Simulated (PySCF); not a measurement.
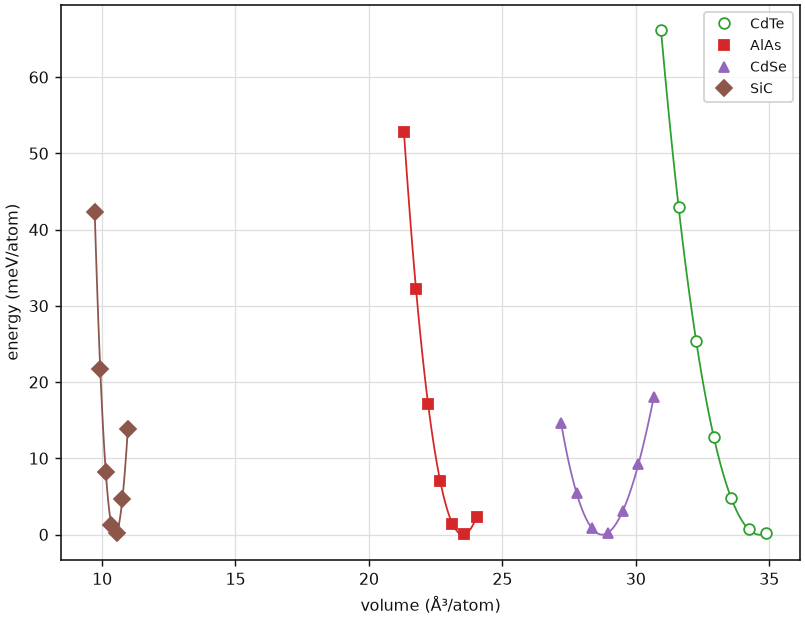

The figure shows the energy against volume, with one curve for each compound, for AlAs, CdSe, CdTe and SiC (all in space group F-43m (No. 216)).

Computed with PySCF 2.14.0: periodic DFT in Gaussian orbitals, no spin polarisation; energies at scaled volumes of the given cell, shape and fractions fixed, counted from the fit's minimum, third-order Birch-Murnaghan fit. Level: LDA.

- occupations: Fermi–Dirac
- smearing width: 0.05 eV
- potentials: DZVP MOLOPT SR/GTH PBE

Settings that differ: CdTe: density cutoff 78 Ha, k mesh 4×4×4; AlAs: density cutoff 50 Ha, k mesh 6×6×6; CdSe: density cutoff 78 Ha, k mesh 3×3×3; SiC: density cutoff 168 Ha, k mesh 3×3×3.

Order the curves by fitted equilibrium volume, smallest first.

SiC 10.487, AlAs 23.522, CdSe 28.744, CdTe 34.660 Å³/atom.

Order the curves by fitted bulk modulus, smallest first.

CdTe 42.9, CdSe 50.8, AlAs 69.0, SiC 217.8 GPa.

Caveats: coarse k mesh (CdTe, CdSe, SiC).

Timing: 4 timed runs behind this (inputs of 2 atoms) needed 6.3 to 40 min of wall time each, on 4 threads of Intel Xeon at 2.5 GHz (Skylake/Cascade Lake). The hosts were shared with other jobs.
